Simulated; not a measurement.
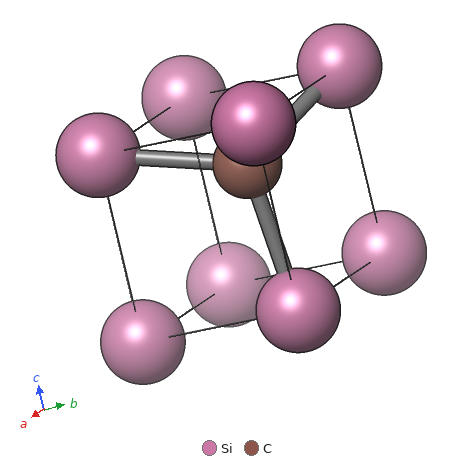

The crystal in a ball-and-stick representation, seen slightly off an axis. The parallelepiped is the simulation cell.

This input was run:
```yaml
crystal:
  lattice:
    - [0.0, 2.174, 2.08704]
    - [2.174, 0.0, 2.08704]
    - [2.174, 2.174, 0.0]
  atoms:
    - { symbol: Si, position: [0.0, 0.0, 0.0] }
    - { symbol: C, position: [0.75, 0.75, 0.75] }
basis:
  ecutwfc: 420
kpoints:
  mp_grid: { grid: [12, 12, 12] }
hamiltonian:
  xc: pbe
scf:
  occupations: { method: gaussian, width: 0.05 }
output:
  forces: true
  stress: true
  eigenvalues: true
  write_density: true
  write_potential: true
  elf: true
  volumetric_format: npy
```
Run as:
```sh
dft run input.yaml --threads 1 --pin off --max-ram 2560MiB --backend cpu --events-out ev --progress --plain --runs-dir out
```

The calculation used DFT PBE, scalar-relativistic, plane waves, PAW, with a cutoff energy of 420 eV, 12×12×12 k-mesh, Gaussian smearing of 0.05 eV, no spin polarisation.

Predict the gap.

A semiconductor at this level, with a gap of 0.89 eV on the k-mesh (the true edges may lie between mesh points, so the gap can be somewhat smaller).

What is the computed pressure?

The computed pressure is 14.9 GPa (compressed: it would expand). The stress isn't hydrostatic: its largest component is 21.3 GPa in size.

The structure comes from a structure as deposited in the Crystallography Open Database. The cell was then strained or its atoms displaced on purpose. The program was used for an electronic-structure calculation on it.

At this level of theory the run's own cell isn't at rest (compressed, at 15 GPa), so its distances can differ from those at equilibrium, the more so the softer the solid.

The PBE single point behind this (2 atoms in its input) took 4.9 s of wall time on one thread of Arm Neoverse V1, with a peak memory of 0.31 GiB. The host was shared, so the time is rough. The program was a development build.
